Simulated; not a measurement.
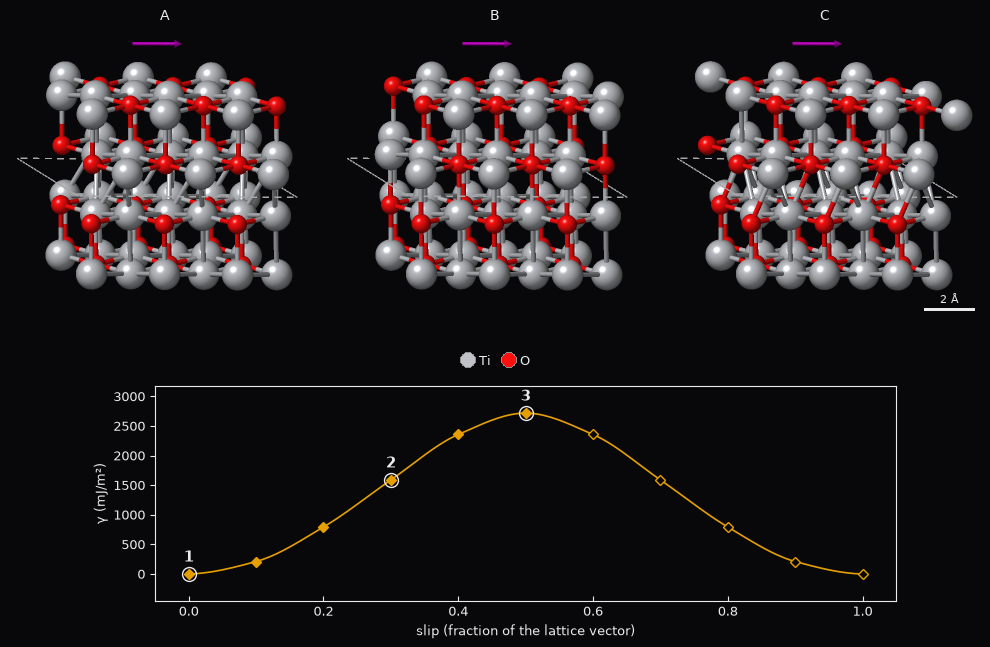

Solid Ti2O (P-3m1): the crystal above a cut along the (1 0 1) plane of the conventional cell (between a plane of O/Ti below and one of O/Ti above, 1.93 Å apart) is slid rigidly by fractions of an in-plane lattice vector 2.95 Å long (a generalised stacking fault). One cut stands in each cell, which starts 11.2 Å high; nothing is relaxed, and the dashed outline marks the cut, the arrow on top the direction of slip. The frames are shuffled; the numbered points of the plot belong to them. Hollow markers are points alike by symmetry, not computed again. Style: ball-and-stick. Shown: the layers on both sides of the cut, from the side, nearly along the cut plane.

All numbers below come from DFT PBEsol, scalar-relativistic, plane waves, PAW. (plane-wave cutoff 420 eV; k-point mesh 9 × 16 × 4; occupations gaussian; smearing width 0.15 eV; no spin polarisation). Energies (free energies at the smearing named) are counted from the relaxed crystal.

Question: Match the frames to the points.

Answer: Point 1 is frame B (the slip 0.00, 0 mJ/m²); 2 is frame C (the slip 0.30, 1589 mJ/m²); 3 is frame A (the slip 0.50, 2718 mJ/m²). The curve starts and ends at zero, since a full lattice vector restores the crystal. Its highest computed point is 2718 mJ/m² at slip 0.50, which the unstable stacking-fault energy of this rigid path equals or slightly exceeds. No local minimum shows among the points, so there is no metastable fault on this line. The path is symmetric about half-way. Relaxation across the fault would lower the values.

Time and hardware: 6 of the runs behind this (PBEsol single point; inputs of 15 atoms) took 2.7 to 3.8 min of wall time each (median 2.8 min), on 2 threads of Arm Neoverse V1. Launch command: `dft run input.yaml --threads 2 --pin off --max-ram 5120MiB --backend cpu --events-out ev --progress --plain --runs-dir out`. The hosts were shared, so the times are rough. The program was a development build.
